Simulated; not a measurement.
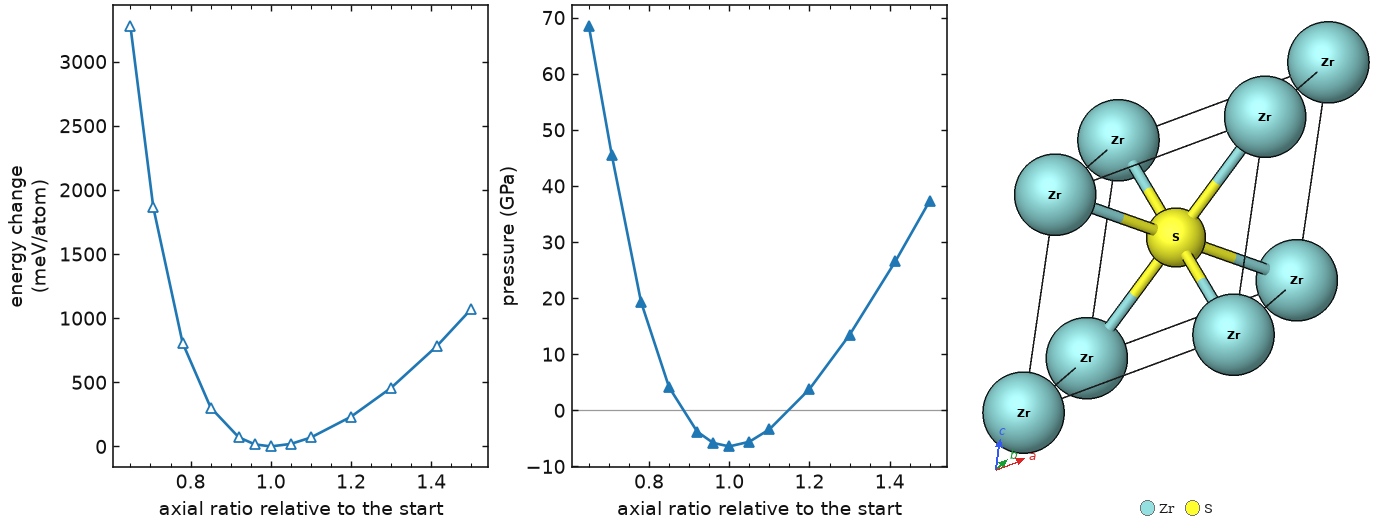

The plot gives the computed energy change and pressure against relative axial ratio for ZrS, space group Fm-3m (No. 225). The cell is drawn beside the plot.

Starting cell:
```
CELL_PARAMETERS angstrom
0.00000 2.62500 2.62500
2.62500 0.00000 2.62500
2.62500 2.62500 0.00000
ATOMIC_POSITIONS crystal
Zr 0.00000 0.00000 0.00000
S 0.50000 0.50000 0.50000
```

Computed with an electronic-structure code: deformation of a crystal at fixed volume, lengths along the axis scaled against those across it, fractional coordinates fixed, by plane-wave density functional theory with PAW datasets, free energies less that of the undisturbed cell, pressure positive in compression; scalar-relativistic. Level: PBEsol, no spin polarisation.

```json
{"setting": "wave cutoff", "value": "420 eV"}
{"setting": "k mesh", "value": "18×18×18"}
{"setting": "occupations", "value": "Gaussian"}
{"setting": "smearing width", "value": "0.15 eV"}
{"setting": "k shift", "value": "(0, 0, 0) (mesh steps)"}
{"setting": "start", "value": "as given"}
{"setting": "path", "value": "tetragonal"}
{"setting": "axis direction", "value": "(0, 0, 1) (Cartesian unit vector)"}
```

Q: At which relative axial ratio is the energy change least?

A: The lowest computed point is at relative axial ratio 1.000 (0 meV/atom).

Q: Read off the course of the pressure.

A: It goes from 68.5 GPa at relative axial ratio 0.650 to 37.4 GPa at 1.500, not monotonically, with a low of −6.4 GPa at 1.000, and changes sign near 0.89 and 1.15.

Caveats: reference crystal is not relaxed.

The computed values:

```csv
axial ratio relative to the start,energy change (meV/atom),pressure (GPa)
0.650,3275,68.5
0.707,1864,45.6
0.780,808,19.3
0.850,303,4.1
0.920,71,-3.8
0.960,16,-5.8
1.000,0,-6.4
1.050,19,-5.6
1.100,70,-3.4
1.200,232,3.8
1.300,457,13.4
1.414,782,26.5
1.500,1072,37.4
```

Cost: 13 of the runs behind this (PBEsol single point; inputs of 2 atoms) took 19 to 53 s of wall time each (median 38 s), on one thread of Intel Xeon at 2.5 GHz (Skylake/Cascade Lake). Launch command: `dft run input.yaml --threads 1 --pin off --max-ram 2560MiB --backend cpu --events-out ev --progress --plain --runs-dir out`. The hosts were shared, and the program was a development build.
